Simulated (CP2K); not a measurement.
# HfTe2: 6 runs along one coordinate

System: HfTe2 (P-3m1, 3 atoms in the cell).
Method: Kohn-Sham DFT of a periodic cell, PBEsol, GTH-PBE with UZH-TZVP basis, no spin polarisation (CP2K 2026.2).

The 6 runs differ only in the geometry, by an even scaling of the cell at fixed fractional positions. The structure derives from a Materials Project entry.

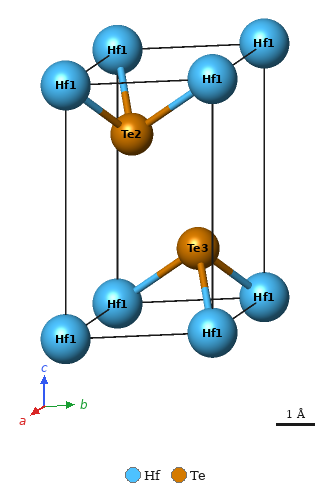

Figure 1. The structure of run 4 (ball-and-stick view of the cell of the calculation, seen slightly off an axis; atoms are numbered from 1 in the order of the input).

### Input of run 4
```
&GLOBAL
  PROJECT hfte2_eos
  RUN_TYPE ENERGY_FORCE
  PRINT_LEVEL LOW
&END GLOBAL
&FORCE_EVAL
  METHOD QS
  STRESS_TENSOR ANALYTICAL
  &DFT
    BASIS_SET_FILE_NAME BASIS_MOLOPT_UZH
    POTENTIAL_FILE_NAME POTENTIAL_UZH
    WFN_RESTART_FILE_NAME previous-RESTART.kp
    &MGRID
      CUTOFF 450
      REL_CUTOFF 60
      NGRIDS 5
    &END MGRID
    &QS
      METHOD GPW
      EPS_DEFAULT 1.0E-10
    &END QS
    &KPOINTS
      SCHEME MONKHORST-PACK 8 8 4
      GAMMA_CENTERED T
      SYMMETRY T
      SYMMETRY_BACKEND SPGLIB
    &END KPOINTS
    &SCF
      SCF_GUESS RESTART
      EPS_SCF 1.0E-6
      MAX_SCF 100
      ADDED_MOS 15
      CHOLESKY OFF
      EPS_EIGVAL 1.0E-7
      &DIAGONALIZATION ON
        ALGORITHM STANDARD
      &END DIAGONALIZATION
      &MIXING ON
        METHOD BROYDEN_MIXING
        ALPHA 0.4
        BETA 1.5
        NBUFFER 8
      &END MIXING
      &SMEAR ON
        METHOD FERMI_DIRAC
        ELECTRONIC_TEMPERATURE [K] 580.226
      &END SMEAR
    &END SCF
    &XC
      &XC_FUNCTIONAL
        &GGA_X_PBE_SOL
        &END GGA_X_PBE_SOL
        &GGA_C_PBE_SOL
        &END GGA_C_PBE_SOL
      &END XC_FUNCTIONAL
    &END XC
    &PRINT
      &KPOINTS ON
      &END KPOINTS
      &MULLIKEN ON
      &END MULLIKEN
      &MO ON
        ENERGIES T
        OCCUPATION_NUMBERS T
        &EACH
          QS_SCF 0
        &END EACH
        ADD_LAST NUMERIC
      &END MO
    &END PRINT
  &END DFT
  &SUBSYS
    &CELL
      ABC 4.0188406590 4.0188406590 7.0789360057
      ALPHA_BETA_GAMMA 90.0000000000 90.0000000000 119.9999999997
      PERIODIC XYZ
    &END CELL
    &COORD
      SCALED
      Hf  0.0000000000 0.0000000000 0.0000000000
      Te  0.6666666667 0.3333333333 0.7526993500
      Te  0.3333333333 0.6666666667 0.2473006500
    &END COORD
    &KIND Hf
      BASIS_SET TZVP-MOLOPT-PBE-GTH-q12
      POTENTIAL GTH-PBE-q12
    &END KIND
    &KIND Te
      BASIS_SET TZVP-MOLOPT-PBE-GTH-q6
      POTENTIAL GTH-PBE-q6
    &END KIND
    &PRINT
      &ATOMIC_COORDINATES ON
      &END ATOMIC_COORDINATES
      &CELL ON
      &END CELL
    &END PRINT
  &END SUBSYS
  &PRINT
    &FORCES ON
    &END FORCES
    &STRESS_TENSOR ON
    &END STRESS_TENSOR
  &END PRINT
&END FORCE_EVAL
```

Command:
```bash
OMP_NUM_THREADS=1 cp2k.psmp -i hfte2_eos.inp -o hfte2_eos.out
```

Lattice vectors (Å) and fractional positions of run 4:
```
   4.018841    0.000000    0.000000
  -2.009420    3.480418    0.000000
   0.000000    0.000000    7.078936
Hf  0.000000  0.000000  0.000000
Te  0.666667  0.333333  0.752699
Te  0.333333  0.666667  0.247301
```

Run 5 has the same physical settings and fractional positions; its lattice vectors (Å) are:
```
   4.044938    0.000000    0.000000
  -2.022469    3.503019    0.000000
   0.000000    0.000000    7.124904
```

### Results, with one run withheld

```tsv
run	volume per atom (Å³)	free energy per atom, from the lowest run given (meV)	pressure (GPa)
1	30.416	13.42	3.15
2	31.063	3.79	1.64
3	31.711	0.00	0.26
4	33.005	7.76	−2.11
5	33.652	?	?
6	34.299	32.81	−4.03
```

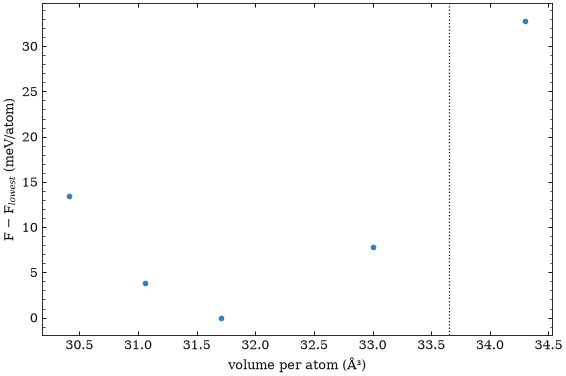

Figure 2. Free energy per atom of the runs given; the dotted line marks run 5.

Fit the runs given and predict run 5.

A cubic polynomial in V^(−2/3) (the Birch–Murnaghan form), fitted to the 5 runs given, misses them by under 0.01 meV per atom. With x = V^(−2/3) − 0.09911 Å⁻², it reads F = 0.1583 − 1225.4 x + 1.4204e+06 x² − 1.193e+05 x³ (meV per atom). At run 5 it gives 18.34 meV per atom, and the run itself gives 18.34. The slope of the fit gives a pressure −dF/dV of −3.12 GPa there, and the run prints −3.12 GPa. The fit has its minimum at 31.842 Å³ per atom, where V d²F/dV² gives 62.9 GPa. Cell shape and fractional positions are held, so this is the stiffness under even scaling; the relaxed bulk modulus wasn't computed and can be far lower in a crystal of layers, chains or molecules like this one.

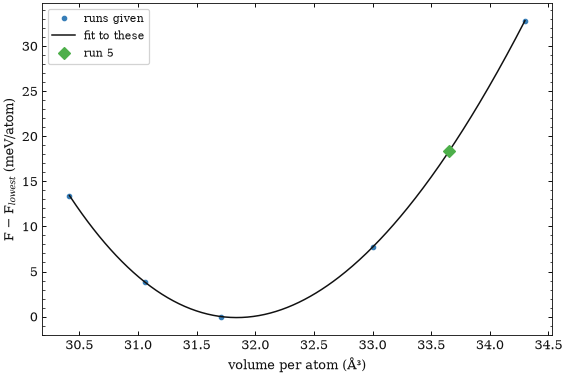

Figure 3. The fit and the withheld run.

### Some lines of the output (run 5)
```
[...]
 CELL| Volume [angstrom^3]:                                           100.956285
 CELL_REF| Volume [angstrom^3]:                                       100.956285
                        Smear method:                                FERMI_DIRAC
  Step     Update method      Time    Convergence         Total energy    Change
  Fermi energy:                                                 0.17293491060196
  Total energy:                                               -65.59565482305047
  Total energy (extrapolated to T->0):                        -65.59553827402128
 MO| E(Fermi):            0.172935 a.u.          4.705798 eV
 MO| Band gap:            0.121159 a.u.          3.296901 eV
 MO| Band gap:            0.129115 a.u.          3.513400 eV
 MO| Band gap:            0.096057 a.u.          2.613837 eV
 MO| Band gap:            0.099865 a.u.          2.717467 eV
```

Notes: Spin–orbit coupling is left out, which matters for Hf.

Time and hardware: 6 timed runs behind this (PBEsol single point; inputs of 3 atoms) took 16 to 22 s of wall time each (median 18 s), on one thread of Arm Neoverse V2. The hosts were shared with other jobs.
